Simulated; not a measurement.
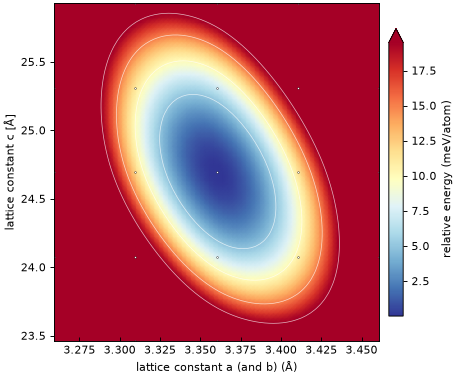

Hf3N4 (R-3m, No. 166; 7 atoms in the cell). The energy is mapped over the lattice constants a and c of the conventional cell. First axis: lattice constant a (and b). Second axis: lattice constant c. Nothing is relaxed (fractional coordinates fixed). Grid: 5 × 5 points. Energies are in meV/atom, from the lowest grid point. Method: DFT LDA, scalar-relativistic, plane waves, PAW. Settings: cutoff 520 eV, k-mesh 9×9×9, gaussian smearing 0.05 eV, no spin polarisation.

Drawn: a smooth colour map with a few white contour lines, dots at the grid points, one colour for all values above the top of the scale. Between grid points the surface is interpolated.

Estimate the position of the minimum and the force constants in these coordinates.

Answer. The interpolated minimum is at lattice constant a (and b) ≈ 3.360 Å, lattice constant c ≈ 24.69 Å. The curvatures there are about 65 eV/Å² and 0.27 eV/Å², with a cross term of about 1.8 eV/Å² (per cell of 7 atoms). Round the minimum the valley is somewhat tilted: raising lattice constant a (and b) shifts the best value of lattice constant c downwards (coupling k₁₂/√(k₁₁k₂₂) about 0.4).

PAW datasets: the set soft_1.

Cost: the run behind this (7 atoms in its input) took 17 min of wall time on 2 threads of Arm Neoverse N1. Command: `dft run input.yaml --threads 2 --pin off --max-ram 4096MiB --backend cpu --events-out ev --progress --plain --runs-dir out`. The host was shared, so the time is rough. The program was a development build.
